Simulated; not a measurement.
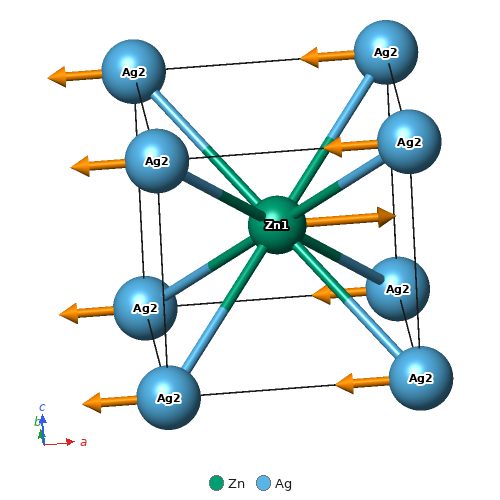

The system is ZnAg (Pm-3m, No. 221; 2 atoms in the cell); the picture shows the reference structure; orange arrows give the pattern of the mode. 
- The energy is mapped over a normal mode and a strain (zone-centre modes of the 2-atom cell of this scan) (x, y and z along the cube axes).
- First axis: amplitude of mode 4 (169 cm⁻¹), largest displacement in the unstrained cell. Second axis: equal normal strain along x and y.
- Nothing is relaxed (the pattern is fixed in fractional coordinates).
- The grid has 7 × 7 points; 28 points were computed and 21 follow by symmetry.
- Points are written as (first, second).
- All energies are given in meV per cell relative to the lowest grid point.
- Theory: DFT LDA, scalar-relativistic, plane waves, PAW. Settings: cutoff 520 eV, k-mesh 14×14×14, gaussian smearing 0.15 eV, no spin polarisation.

Its coordinates:

```yaml
crystal:
  lattice:
    - [3.07610, 0.00000, 0.00000]
    - [0.00000, 3.07610, 0.00000]
    - [0.00000, 0.00000, 3.07610]
  atoms:
    - { symbol: Zn, position: [0.50000, 0.50000, 0.50000] }
    - { symbol: Ag, position: [0.00000, 0.00000, 0.00000] }
```

Range: amplitude of mode 4 (169 cm⁻¹), largest displacement in the unstrained cell from −0.165 to 0.165 Å; equal normal strain along x and y from −4.00 to 4.00 %.

Predict the map.

The lowest grid point is at (0.000 Å, 0.00 %). No other kind of well shows on this grid. The highest grid point, (−0.165 Å, −4.00 %), lies 287 meV above the lowest.

```
second ↓, first →  −0.165  −0.110  −0.055  0.000  0.055  0.110  0.165
             4.00     176     117      81     69     81    117    176
             2.67     153      86      46     32     46     86    153
             1.33     144      69      24      8     24     69    144
             0.00     150      67      17      0     17     67    150
            −1.33     174      83      28      9     28     83    174
            −2.67     219     119      59     38     59    119    219
            −4.00     287     178     112     90    112    178    287
```

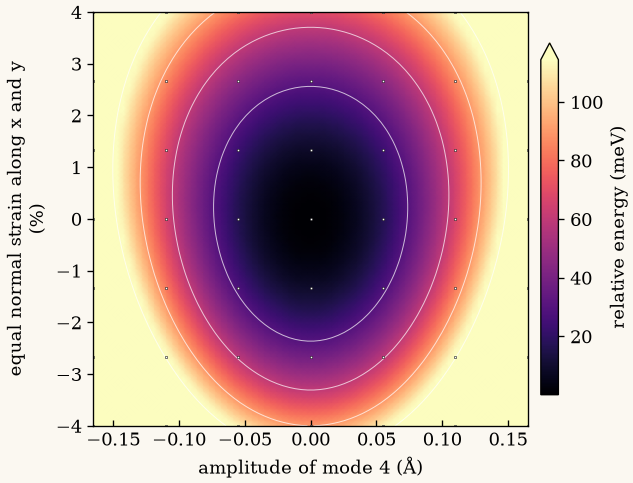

The picture shows a smooth colour map with a few white contour lines, dots at the grid points, one colour for all values above the top of the scale. Between grid points the surface is interpolated.

Each point was launched as `dft run input.yaml --threads 1 --pin off --max-ram 2048MiB --backend cpu --events-out ev --progress --plain --runs-dir out`. The whole map (28 points run) took 13 min on 1 thread of Arm Neoverse V1, on a shared host.
